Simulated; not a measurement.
**Run report: LiCu2O2, single-point calculation (part 2 of 2)**

LiCu2O2 (Pnma, 20 atoms in the cell); DFT PBE, scalar-relativistic, plane waves, PAW, spin-polarised; cutoff 420 eV, 6×12×4 k-mesh, Gaussian smearing of 0.05 eV, collinear spins. The structure derives from a Materials Project entry.

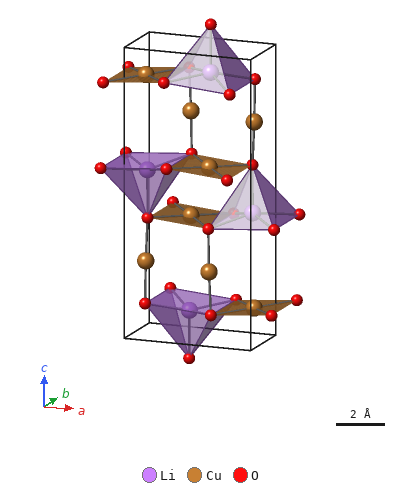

**Figure 1.** The structure (polyhedral view of the cell of the calculation, seen at an oblique angle; polyhedra are completed across the faces of the cell).

**What the program printed, continued**
```
  k-point 2 ↑: bands = ["-103.2864", "-103.2864", "-102.5688", "-102.5688", "-102.3178", "-102.3178", "-102.3113", "-102.3113", "-60.8980", "-60.8980", "-60.8830", "-60.8830", "-60.1565", "-60.1565", "-59.9918", "-59.9918", "-59.9787", "-59.9787", "-59.8839", "-59.8839", "-59.8555", "-59.8555", "-59.8499", "-59.8499", "-59.6250", "-59.6250", "-59.6216", "-59.6216", "-59.6181", "-59.6181", "-59.6080", "-59.6080", "-34.9636", "-34.9636", "-34.9417", "-34.9417", "-9.2821", "-9.2821", "-8.8525", "-8.8525", "-8.6310", "-8.6310", "-8.2589", "-8.2589", "3.1705", "3.1705", "3.3669", "3.3669", "3.4817", "3.4817", "4.1604", "4.1604", "4.4670", "4.4670", "5.0732", "5.0732", "5.2309", "5.2309", "5.3569", "5.3569", "5.8162", "5.8162", "6.2412", "6.2412", "6.3271", "6.3271", "6.7190", "6.7190", "6.7751", "6.7751", "6.9962", "6.9962", "7.0425", "7.0425", "7.1446", "7.1446", "7.1466", "7.1466", "7.1865", "7.1865", "7.2879", "7.2879", "7.4962", "7.4962", "7.5730", "7.5730", "7.7465", "7.7465", "7.8403", "7.8403", "7.9168", "7.9168", "8.0946", "8.0946", "8.1743", "8.1743", "8.5138", "8.5138", "8.7134", "8.7134", "8.7435", "8.7435", "9.2893", "9.2893", "9.6340", "9.6340", "10.6313", "10.6313", "11.4929", "11.4929", "11.7866", "11.7866", "13.8275", "13.8275", "14.2393", "14.2393", "16.5332", "16.5332", "16.9303", "16.9303", "18.1028", "18.1028", "18.8402", "18.8402", "19.9662", "19.9662", "21.0198", "21.0198", "22.2492"]
  k-point 83 ↓: bands = ["-103.2857", "-103.2857", "-102.5680", "-102.5680", "-102.3171", "-102.3171", "-102.3106", "-102.3106", "-60.9113", "-60.9113", "-60.8815", "-60.8815", "-60.1554", "-60.1554", "-60.0062", "-60.0062", "-59.9768", "-59.9768", "-59.8810", "-59.8810", "-59.8560", "-59.8560", "-59.8496", "-59.8496", "-59.6371", "-59.6371", "-59.6303", "-59.6303", "-59.6166", "-59.6166", "-59.6112", "-59.6112", "-34.9438", "-34.9438", "-34.9339", "-34.9339", "-8.5367", "-8.5367", "-8.5103", "-8.5103", "-8.1644", "-8.1644", "-8.1249", "-8.1249", "3.1955", "3.1955", "3.4048", "3.4048", "4.2144", "4.2144", "4.2619", "4.2619", "4.3605", "4.3605", "4.4560", "4.4560", "4.6767", "4.6767", "4.9781", "4.9781", "5.3345", "5.3345", "5.4621", "5.4621", "5.7830", "5.7830", "5.8360", "5.8360", "6.7268", "6.7268", "6.7830", "6.7830", "7.0030", "7.0030", "7.1608", "7.1608", "7.4091", "7.4091", "7.4749", "7.4749", "7.5340", "7.5340", "7.6589", "7.6589", "7.6704", "7.6704", "7.7544", "7.7544", "7.8385", "7.8385", "7.9145", "7.9145", "8.1684", "8.1684", "8.2157", "8.2157", "8.4110", "8.4110", "8.5087", "8.5087", "9.0617", "9.0617", "9.3360", "9.3360", "9.4306", "9.4306", "10.0990", "10.0990", "12.5473", "12.5473", "12.5535", "12.5535", "14.8419", "14.8419", "14.8533", "14.8533", "16.8869", "16.8869", "16.9762", "16.9762", "18.2908", "18.2908", "18.3125", "18.3125", "19.0071", "19.0071", "19.0252", "19.0252", "20.3720"]
--- Löwdin populations: 20 sites ---
  site symbol       q [e]    m [muB]
     0     Li      2.2988    -0.0038
     1     Li      2.2988     0.0038
     2     Li      2.2988     0.0038
     3     Li      2.2988    -0.0038
     4     Cu     18.0057     0.4648
     5     Cu     18.0057    -0.4648
     6     Cu     18.0057     0.4648
     7     Cu     18.4343    -0.0035
     8     Cu     18.4343     0.0035
     9     Cu     18.4343     0.0035
    10     Cu     18.4343    -0.0035
    11     Cu     18.0057    -0.4648
    12      O      6.9769     0.2476
    13      O      6.9769     0.2476
    14      O      6.9769    -0.2476
    15      O      6.9952     0.2291
    16      O      6.9952    -0.2291
    17      O      6.9952    -0.2291
    18      O      6.9769    -0.2476
    19      O      6.9952     0.2291
  spilling = 0.005452 (of n_electrons = 212.000000)
```

**File populations.tsv**
```
# site	symbol	l	j	q_up	q_dn
# orbitals = lowdin
# n_electrons = 212.000000
# spilling = 0.005452
0	Li	0_1S	-	0.981924	0.982243
0	Li	0_2S	-	0.165601	0.169037
1	Li	0_1S	-	0.982243	0.981924
1	Li	0_2S	-	0.169037	0.165601
2	Li	0_1S	-	0.982243	0.981924
2	Li	0_2S	-	0.169037	0.165601
3	Li	0_1S	-	0.981924	0.982243
3	Li	0_2S	-	0.165601	0.169037
4	Cu	0_3S	-	0.997760	0.997771
4	Cu	0_4S	-	0.288462	0.304919
4	Cu	1_3P	-	2.999172	2.999198
4	Cu	2_3D	-	4.949899	4.468561
5	Cu	0_3S	-	0.997771	0.997760
5	Cu	0_4S	-	0.304919	0.288462
5	Cu	1_3P	-	2.999198	2.999172
5	Cu	2_3D	-	4.468561	4.949899
6	Cu	0_3S	-	0.997760	0.997771
6	Cu	0_4S	-	0.288462	0.304919
6	Cu	1_3P	-	2.999172	2.999198
6	Cu	2_3D	-	4.949899	4.468561
7	Cu	0_3S	-	0.997951	0.997952
7	Cu	0_4S	-	0.396639	0.396385
7	Cu	1_3P	-	2.999208	2.999220
7	Cu	2_3D	-	4.821625	4.825338
8	Cu	0_3S	-	0.997952	0.997951
8	Cu	0_4S	-	0.396385	0.396639
8	Cu	1_3P	-	2.999220	2.999208
8	Cu	2_3D	-	4.825338	4.821625
9	Cu	0_3S	-	0.997952	0.997951
9	Cu	0_4S	-	0.396385	0.396639
9	Cu	1_3P	-	2.999220	2.999208
9	Cu	2_3D	-	4.825338	4.821625
10	Cu	0_3S	-	0.997951	0.997952
10	Cu	0_4S	-	0.396639	0.396385
10	Cu	1_3P	-	2.999208	2.999220
10	Cu	2_3D	-	4.821625	4.825338
11	Cu	0_3S	-	0.997771	0.997760
11	Cu	0_4S	-	0.304919	0.288462
11	Cu	1_3P	-	2.999198	2.999172
11	Cu	2_3D	-	4.468561	4.949899
12	O	0_2S	-	0.923442	0.910497
12	O	1_2P	-	2.688822	2.454186
13	O	0_2S	-	0.923442	0.910497
13	O	1_2P	-	2.688822	2.454186
14	O	0_2S	-	0.910497	0.923442
14	O	1_2P	-	2.454186	2.688822
15	O	0_2S	-	0.917719	0.906021
15	O	1_2P	-	2.694472	2.477032
16	O	0_2S	-	0.906021	0.917719
16	O	1_2P	-	2.477032	2.694472
17	O	0_2S	-	0.906021	0.917719
17	O	1_2P	-	2.477032	2.694472
18	O	0_2S	-	0.910497	0.923442
18	O	1_2P	-	2.454186	2.688822
19	O	0_2S	-	0.917719	0.906021
19	O	1_2P	-	2.694472	2.477032
```

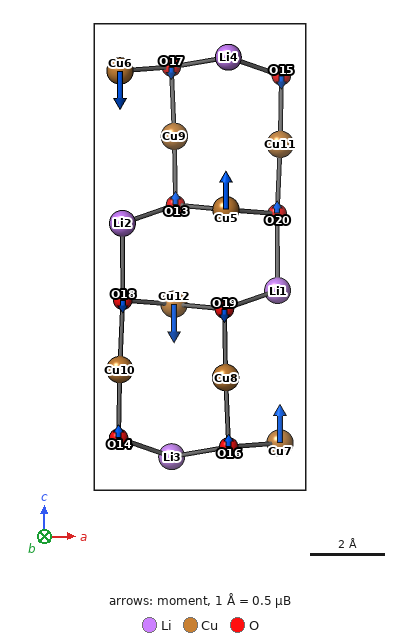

**Figure 2.** Magnetic moments of the sites as blue arrows (ball-and-stick view of the cell of the calculation, along the b axis; atoms are numbered from 1 in the order of the input); small moments hardly show. The run is collinear, so the axis drawn is arbitrary. Site moments: Cu6, Cu12 (−0.53 μB); Cu5, Cu7 (0.53 μB); O15, O19 (−0.19 μB); O13, O14 (0.19 μB); O16, O20 (0.18 μB); O17, O18 (−0.18 μB). They are counted near the atoms and needn't add up to the moment of the cell.

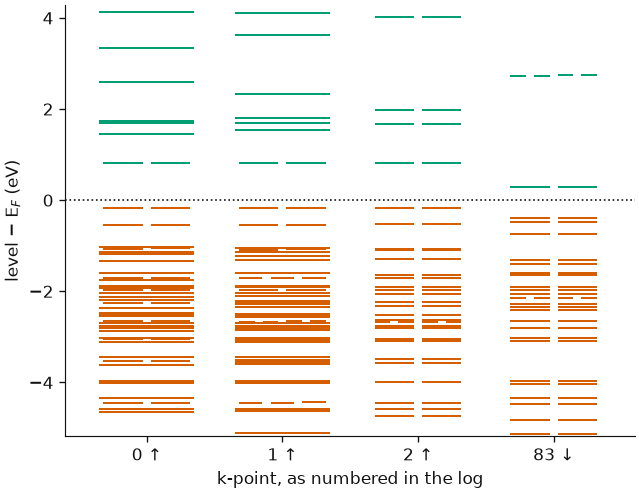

**Figure 3.** Kohn–Sham levels near the Fermi level (dotted) at the few k-points that the log prints; levels within 0.02 eV of each other stand side by side. Among these points the highest filled and lowest empty levels are 0.46 eV apart; the gap on the full mesh, 0.35 eV, has an edge at a point that isn't printed.

The run was set up as follows.

**The input**
```yaml
crystal:
  lattice:
    - [5.7389012813, 0.0, 0.0]
    - [0.0, 2.8864312553, 0.0]
    - [0.0, 0.0, 12.6432666686]
  atoms:
    - { symbol: Li, position: [0.866151235, 0.75, 0.4280493367] }
    - { symbol: Li, position: [0.1338487553, 0.25, 0.5719506599] }
    - { symbol: Li, position: [0.3661512447, 0.75, 0.0719506599] }
    - { symbol: Li, position: [0.633848765, 0.25, 0.9280493367] }
    - { symbol: Cu, position: [0.6224820056, 0.25, 0.6012073602], spin: 0.59 }
    - { symbol: Cu, position: [0.1224820134, 0.25, 0.8987926407], spin: -0.59 }
    - { symbol: Cu, position: [0.8775179944, 0.75, 0.1012073602], spin: 0.59 }
    - { symbol: Cu, position: [0.6211103669, 0.25, 0.2414596955] }
    - { symbol: Cu, position: [0.3788896265, 0.75, 0.7585403046] }
    - { symbol: Cu, position: [0.1211103735, 0.25, 0.2585403046] }
    - { symbol: Cu, position: [0.8788896331, 0.75, 0.7414596955] }
    - { symbol: Cu, position: [0.3775179866, 0.75, 0.3987926407], spin: -0.59 }
    - { symbol: O, position: [0.3844808671, 0.75, 0.6114752591] }
    - { symbol: O, position: [0.1155191329, 0.25, 0.1114752591] }
    - { symbol: O, position: [0.884480895, 0.75, 0.8885247562] }
    - { symbol: O, position: [0.6354044372, 0.25, 0.0927605972] }
    - { symbol: O, position: [0.3645955624, 0.75, 0.90723939] }
    - { symbol: O, position: [0.1354044376, 0.25, 0.40723939] }
    - { symbol: O, position: [0.615519105, 0.25, 0.3885247562] }
    - { symbol: O, position: [0.8645955628, 0.75, 0.5927605972] }
basis:
  ecutwfc: 420
  ecutrho_ratio: 4
kpoints:
  mp_grid: { grid: [6, 12, 4] }
  band_path: { path: [VBM, CBM], npoints: 2 }
hamiltonian:
  xc: pbe
scf:
  occupations: { method: gaussian, width: 0.05 }
  lower_state_search: "off"
output:
  forces: true
  stress: true
  eigenvalues: true
  populations: true
magnetization:
  spin_polarized: true
checkpoint:
  read: start.run
  write: ck
  compress: false
  write_wavefunctions: false
  write_every: 100000
```

Launch command:
```bash
dft run input.yaml --threads 8 --pin off --max-ram 22528MiB --backend cpu --events-out ev --progress --plain --runs-dir out
```

**Key numbers**

- outcome: converged
- space group (tolerance 0.01 Å): Pnma (62)
- electrons treated: 212
- free energy: −58358.6646 eV
- Fermi energy: 9.811 eV
- gap on the k-point mesh: 0.35 eV
- gap on the band path: 0.34 eV
- net moment of the cell: 0.00 μB
- integrated absolute moment: 4.12 μB
- pressure: 0.00 GPa
- largest force (length of the vector): 0.003 eV/Å
- hardware: 8 threads of Intel Xeon (Sapphire Rapids), 64 GiB of memory available, shared host
- wall time: 2.8 min (CPU time 20 min)
- peak memory: 4.2 GiB

**Remarks**

Semilocal DFT without U tends to delocalise the d electrons of such compounds and to underestimate the gap.
